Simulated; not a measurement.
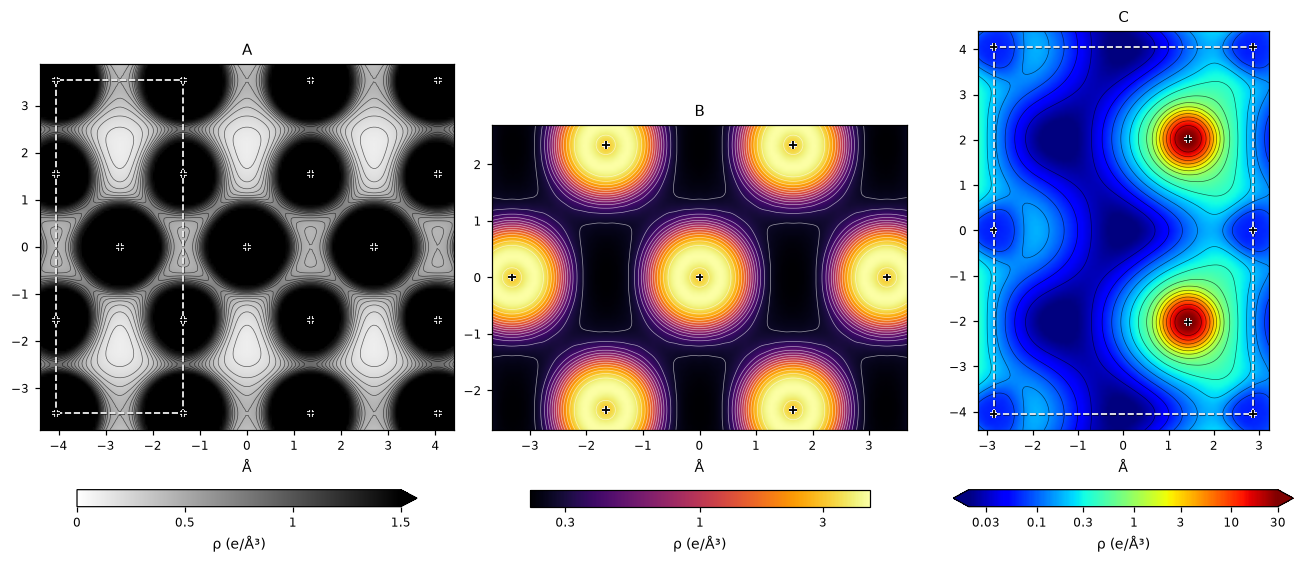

The valence electron density of 3 systems, each on a plane through atoms (crosses mark nuclei in the plane).

Computed with DFT PBE, scalar-relativistic, plane waves, PAW.

System 1: AlAs, the (110) plane of the conventional cell. Space group F-43m.

```xyz
8
Lattice="5.7276 0.0000 0.0000 0.0000 0.0000 -5.7276 0.0000 5.7276 0.0000" Properties=species:S:1:pos:R:3 pbc="T T T"
Al    2.8638    0.0000   -2.8638
Al    0.0000    2.8638   -2.8638
Al    0.0000    0.0000    0.0000
Al    2.8638    2.8638    0.0000
As    4.2957    1.4319   -4.2957
As    1.4319    4.2957   -4.2957
As    1.4319    1.4319   -1.4319
As    4.2957    4.2957   -1.4319
```

System 2: WO2, the (11̄0) plane of the conventional cell. Space group P4₂/mnm.

System 3: Ta, the (110) plane of the conventional cell. Space group Im-3m; a cell that goes back to a database of computed crystals (as listed there, or changed since), not necessarily the ambient phase; computed without spin polarisation.

```xyz
2
Lattice="3.3191 0.0000 0.0000 0.0000 3.3191 0.0000 0.0000 0.0000 3.3191" Properties=species:S:1:pos:R:3 pbc="T T T"
Ta    0.0000    0.0000    0.0000
Ta    1.6595    1.6595    1.6595
```

Question: Match each panel to its system.

Answer: Panel A is system 2, WO2: the plane holds W and O. W–O (1.98 Å): the density is about 0.88 e/Å³ at the midpoint. Panel B is system 3, Ta: the plane holds Ta. Ta–Ta (2.87 Å): ρ at the midpoint is about 0.3 e/Å³. Panel C is system 1, AlAs: the plane holds Al and As. Al–As (2.48 Å): the density is about 0.46 e/Å³ at the midpoint.

Cost: 3 timed runs behind this (PBE cell relaxation) took 6.6 to 89 s of wall time each, on one thread of Arm Neoverse V1 or Intel Xeon 6975P-C (Granite Rapids). Launch command: `dft run input.yaml --threads 1 --pin off --max-ram 2560MiB --backend cpu --events-out ev --progress --plain --runs-dir out`. The hosts were shared with other jobs. The program was a development build.
